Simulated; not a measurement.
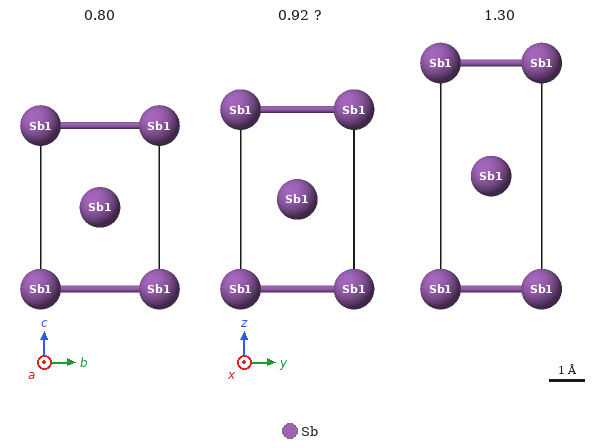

Solid Sb (I4/mmm): the ratio of the cell's length along z to its lengths across, counted as 1 for the reference, is changed at fixed volume (a c/a path), with the atoms kept at their fractional coordinates. x, y and z are the Cartesian axes of the input. Style: ball-and-stick. Shown: the conventional cell (2 times the calculation's cell), along the a axis. Lengths and directions refer to the drawn axes.

Level of theory: DFT PBEsol, scalar-relativistic, plane waves, PAW. Set-up: plane-wave cutoff 420 eV; k-point mesh 24 × 24 × 24; occupations gaussian; smearing width 0.15 eV; no spin polarisation. Energies (free energies at the smearing named) are counted from the cell as listed in its source, which wasn't relaxed.

| axial ratio over its reference value | energy change (meV/atom) |
| --- | --- |
| 0.80 | 15.8 |
| 0.85 | 15.8 |
| 0.92 | ? |
| 0.96 | 1.9 |
| 1.00 | 0.0 |
| 1.05 | 3.3 |
| 1.10 | 15.2 |
| 1.20 | 62.4 |
| 1.30 | 151.6 |

Fill in the missing row.

Answer. A straight line between the two neighbours gives 7.0 meV/atom. A cubic through the four nearest rows (0.80, 0.85, 0.96, 1.00) gives, with Lagrange weights, (−0.1400)(15.8) + (0.4655)(15.8) + (0.9545)(1.9) + (−0.2800)(0.0) = 7.0 meV/atom. The calculation gives 6.6 meV/atom, so the cubic is 0.4 meV/atom too high and the straight line 0.4 meV/atom too high, as the curve bends upwards here.

The whole profile:

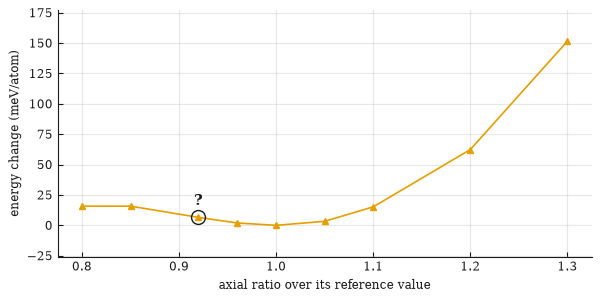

Timing: 9 of the runs behind this (PBEsol single point) needed 5.8 to 6.9 s of wall time each (median 5.9 s), on one thread (processor not recorded). The program was a development build.
